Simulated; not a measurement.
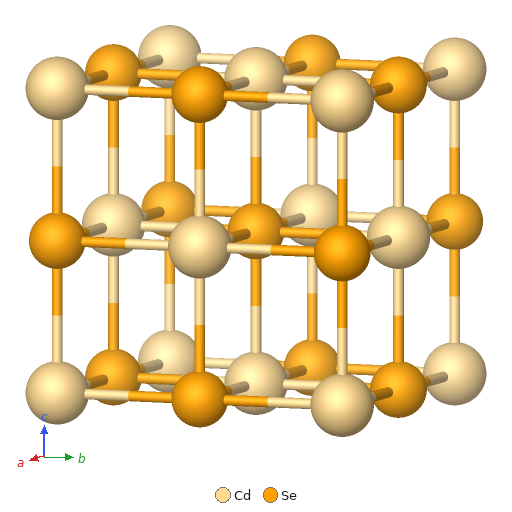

System: CdSe, space group Fm-3m (No. 225). The picture shows the conventional cell.

Structure:
```
Cd Se
1.0
     0.00000    2.87396    2.87396
     2.87396    0.00000    2.87396
     2.87396    2.87396    0.00000
Cd Se
1 1
Direct
  0.00000 0.00000 0.00000
  0.50000 0.50000 0.50000
```

Method: plane-wave DFT, non-collinear spins; energies at scaled volumes of the given cell, shape and fractions fixed, counted from the fit's minimum, third-order Birch-Murnaghan fit. Level: revPBE with D3(BJ)+ATM, noncollinear.

| setting | value |
| --- | --- |
| k mesh | 8×8×8 |
| occupations | tetrahedron |
| potentials | built-in PAW |
| wave cutoff | 420 eV |
| density cutoff | 1680 eV |

What does the calculation give for the energy and pressure against volume? The volume takes the values 22.31, 22.79, 23.26, 23.74, 24.21, 24.69, 25.16 Å³/atom.

A third-order Birch–Murnaghan fit gives V0 = 22.37 Å³/atom, B0 = 70 GPa and B′ = 4.8. The energy rises from 0.03 meV/atom at volume 22.31 Å³/atom to 60.71 meV/atom at 25.16 Å³/atom. The pressure falls from 0.17 GPa at volume 22.31 Å³/atom to −6.21 GPa at 25.16 Å³/atom, and changes sign near 22.37 Å³/atom.

| volume (Å³/atom) | energy (meV/atom) | pressure (GPa) |
| --- | --- | --- |
| 22.31 | 0.03 | 0.17 |
| 22.79 | 1.68 | −1.25 |
| 23.26 | 7.28 | −2.50 |
| 23.74 | 16.36 | −3.61 |
| 24.21 | 28.53 | −4.59 |
| 24.69 | 43.42 | −5.45 |
| 25.16 | 60.71 | −6.21 |

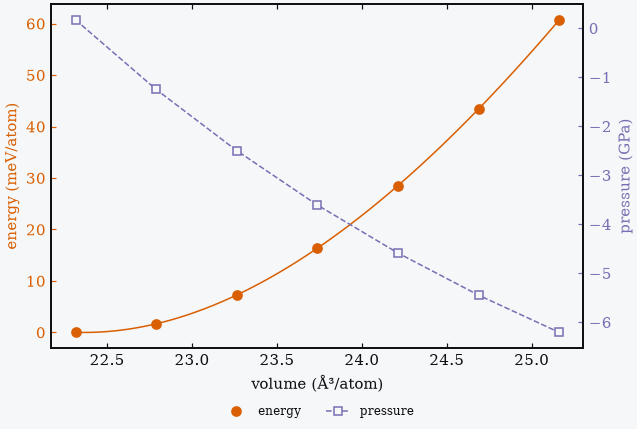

Note: the fit and the printed pressures may not fully agree, or the minimum may lie near the end of the range; the functional was run on potentials made for another functional.

Run time: the run behind this (2 atoms in its input) took 1.7 min of wall time on one thread of Arm Neoverse V1. The host was shared, and the program was a development build.
